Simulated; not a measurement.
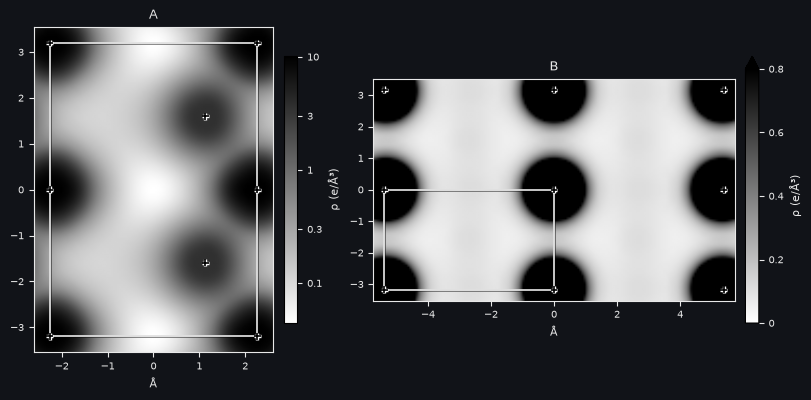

The valence electron density of 2 systems, each on a plane through atoms (crosses mark nuclei in the plane).

Computed with an electronic-structure code, DFT PBE+D3(BJ), scalar-relativistic, plane waves, PAW.

System 1: Hg, the (100) plane of the conventional cell. Space group P6/mmm; changed on purpose from its base cell (volume × 1.03, shape and atoms relaxed).

System 2: RuN, the (011) plane of the conventional cell. Space group F-43m; a cell that goes back to a database of computed crystals (as listed there, or changed since), not necessarily the ambient phase; computed without spin polarisation.

```
Ru N
1.0
     4.52085    0.00000    0.00000
     0.00000    0.00000   -4.52085
     0.00000    4.52085    0.00000
Ru N
4 4
Direct
  0.50000 0.50000 0.00000
  0.00000 0.50000 0.50000
  0.00000 0.00000 0.00000
  0.50000 0.00000 0.50000
  0.75000 0.75000 0.25000
  0.25000 0.75000 0.75000
  0.25000 0.25000 0.25000
  0.75000 0.25000 0.75000
```

Which map belongs to which system?

Panel A is system 2, RuN: the plane holds Ru and N. Ru–N (1.96 Å): ρ at the midpoint is about 1 e/Å³. Panel B is system 1, Hg: the plane holds Hg. Hg–Hg (3.17 Å): the density is about 0.17 e/Å³ at the midpoint.

Wall-clock times: PBE+D3(BJ) cell relaxation (2 atoms), 23 s; PBE+D3(BJ) fixed-volume relaxation (3 atoms), 32 s. They ran on one thread of Arm Neoverse V1. The times give a sense of scale, and aren't a controlled comparison. The hosts were shared with other jobs. The program was a development build.
